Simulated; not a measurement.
PtSe2: several calculations on one system

## 1. Relaxation

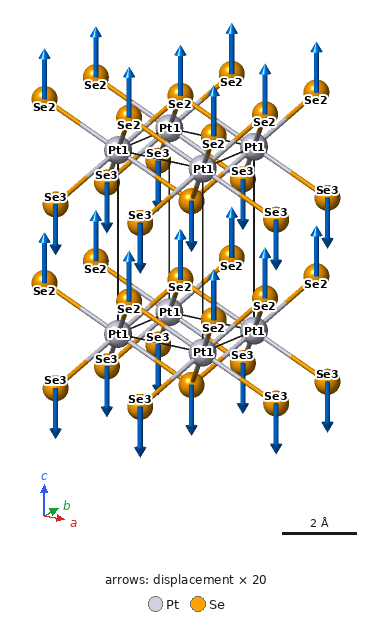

This is a relaxation of crystalline PtSe₂ (set up in P-3m1) (coarse preliminary run). The starting structure is drawn; blue arrows show the displacements (the part carried along by the change of the cell is left out), 20 times their true length.

The picture is a ball-and-stick view of the cell of the calculation, seen slightly off an axis.

These are results of DFT PBE+D3(BJ), scalar-relativistic, plane waves, PAW, not measurements. Set-up: plane-wave cutoff 420 eV; k-point mesh 6 × 6 × 4; occupations gaussian; smearing width 0.1 eV; no spin polarisation; cell and atoms relaxed; force threshold 0.05 eV/Å; at most 80 steps.

Describe the change and its energy.

The largest moves relative to the cell, 0.070 Å, are those of Se2 and Se3. Se3 goes along −c. Pt stays in place. The drawn cell changes as follows: a = b 3.724 → 3.764 Å (+1.1 %), c 5.062 → 4.865 Å (−3.9 %); the volume changes by −1.8 %. Near-neighbour distances that change, for instance: Pt1–Se2 2.495 → 2.526 Å. The space group stays P-3m1 (No. 164). Over 3 accepted moves (4 points after the start) the energy falls by 16.6 meV per atom. Largest force component: 0.6 eV/Å at the start, 0.0069 eV/Å at the end. The pressure goes from 3.49 to −0.03 GPa. The SCF was repeated once at an unchanged geometry on a basis and grid sized afresh for the cell, which shifted the energy by 0.1 meV per atom at most.

## 2. Relaxation

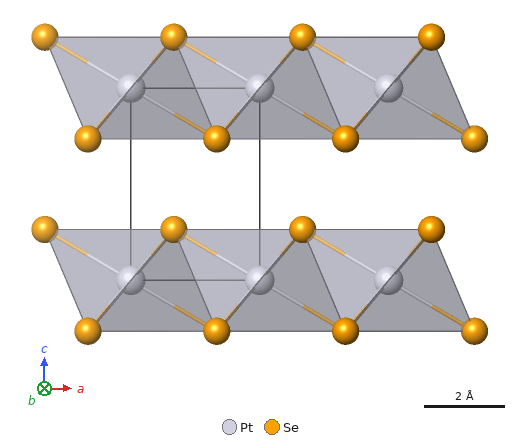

A crystal of PtSe2 (set up in P-3m1), before the relaxation. Style: polyhedral. Shown: the cell of the calculation, repeated 2 × 1 × 1 with one cell outlined, along the b axis.

All numbers below come from an electronic-structure code, DFT PBE+D3(BJ), scalar-relativistic, plane waves, PAW.

The input:
```yaml
crystal:
  lattice:
    - [3.7644458071, 0.0, 0.0]
    - [-1.8822229036, 3.2601057001, 0.0]
    - [0.0, 0.0, 4.8652988441]
  atoms:
    - { symbol: Pt, position: [0.0, 0.0, 0.0] }
    - { symbol: Se, position: [0.3333333333, 0.6666666667, 0.2644373451] }
    - { symbol: Se, position: [0.6666666667, 0.3333333333, 0.7355626549] }
basis:
  ecutwfc: 420
kpoints:
  mp_grid: { grid: [12, 12, 10] }
hamiltonian:
  xc: pbe
  dispersion: d3bj
scf:
  occupations: { method: gaussian, width: 0.1 }
output:
  forces: true
  stress: true
  eigenvalues: true
  write_density: true
  write_potential: true
  elf: true
  volumetric_format: npy
relax:
  adjacent_minimum: "off"
  f_tol: 0.005
  max_steps: 80
  cell: { stress_tol: 0.05 }
```

Run as
```bash
dft run input.yaml --threads 1 --pin off --max-ram 3072MiB --backend cpu --events-out ev --progress --plain --runs-dir out
```

Where does the relaxation end?

The energy falls by 0.2 meV per atom in 2 accepted moves (3 points after the start). Largest force component: 0.00032 eV/Å at the start, 0.00078 eV/Å at the end. The pressure goes from −0.07 to −0.02 GPa. At 1 point the geometry stayed and the basis and grid were re-selected for the new cell (energy shift of less than 0.05 meV per atom at most each time). The largest moves relative to the cell, 0.005 Å, are those of Se2 and Se3. Se2 goes along +c. Pt stays in place. Cell: a = b 3.764 → 3.772 Å (+0.2 %), c 4.865 → 4.822 Å (−0.9 %). Volume −0.5 %. The space group stays P-3m1 (No. 164). The run took 59 s on 1 thread of Intel(R) Xeon(R) Platinum 8259CL CPU @ 2.50GHz (Skylake/Cascade Lake), on a shared host, peak memory 0.59 GiB.

History of the run:

```tsv
step	E − E(0), meV/atom	largest force component, eV/Å	pressure, GPa	volume, Å³/atom	note
0	0.00	0.0003	-0.07	19.903	
1	-0.24	0.0011	0.01	19.811	
2	-0.25	0.0008	-0.02	19.801	
3	-0.23	0.0008	-0.02	19.801	same geometry, new basis
```

After the run, drawn alike:

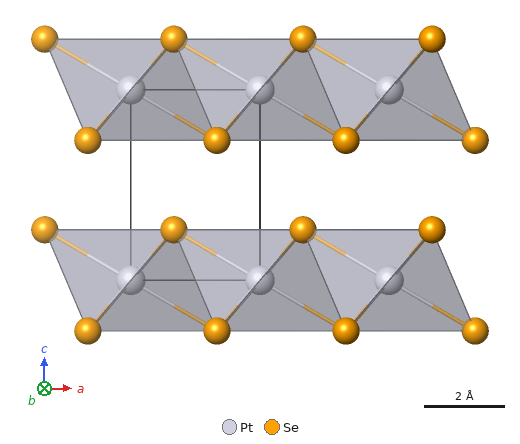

## 3. Scan

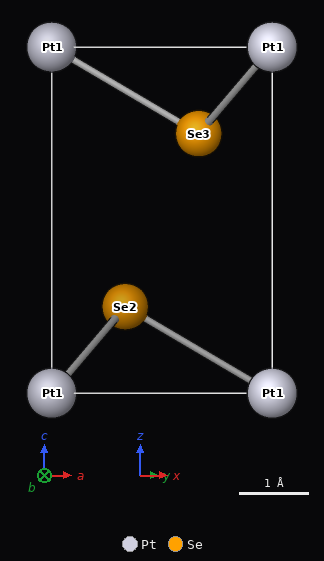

A crystal of PtSe$_{2}$ (P-3m1): the ratio of the cell's length along z to its lengths across, counted as 1 for the reference, is changed at fixed volume (a c/a path), with the atoms kept at their fractional coordinates. x, y and z are the Cartesian axes of the input. The picture shows the reference cell. Style: ball-and-stick. Shown: the cell of the calculation, along the b axis.

Theory: DFT LDA, scalar-relativistic, plane waves, PAW. Set-up: plane-wave cutoff 420 eV; k-point mesh 18 × 18 × 10; occupations fermi dirac; smearing width 0.02 eV; no spin polarisation. Energies (free energies at the smearing named) are counted from the cell as listed in its source, which wasn't relaxed.

```xyz
3
Lattice="3.7240 0.0000 0.0000 -1.8620 3.2251 0.0000 0.0000 0.0000 5.0620" Properties=species:S:1:pos:R:3 pbc="T T T"
Pt    0.0000    0.0000    0.0000
Se    0.0000    2.1501    1.2655
Se    1.8620    1.0750    3.7965
```

Question: Give the energy at each point (the relative ratio: 0.80, 0.85, 0.92, 0.96, 1.00, 1.05, 1.10, 1.20, 1.30).

Answer:
```tsv
axial ratio over its reference value	E − E(ref) (meV/atom)
0.80	110.7
0.85	54.8
0.92	10.5
0.96	0.6
1.00	0.0
1.05	10.4
1.10	31.1
1.20	95.3
1.30	182.5
```

The lowest computed point lies at the relative ratio 1.00 (0.0 meV/atom). At the ends of the scan the energy is 110.7 meV/atom (0.80) and 182.5 meV/atom (1.30). The distortion keeps the space group P-3m1. At the relative ratio 1.30 the cell of the drawing goes a 3.724 → 3.412 Å, b 3.724 → 3.412 Å, c 5.062 → 6.030 Å.
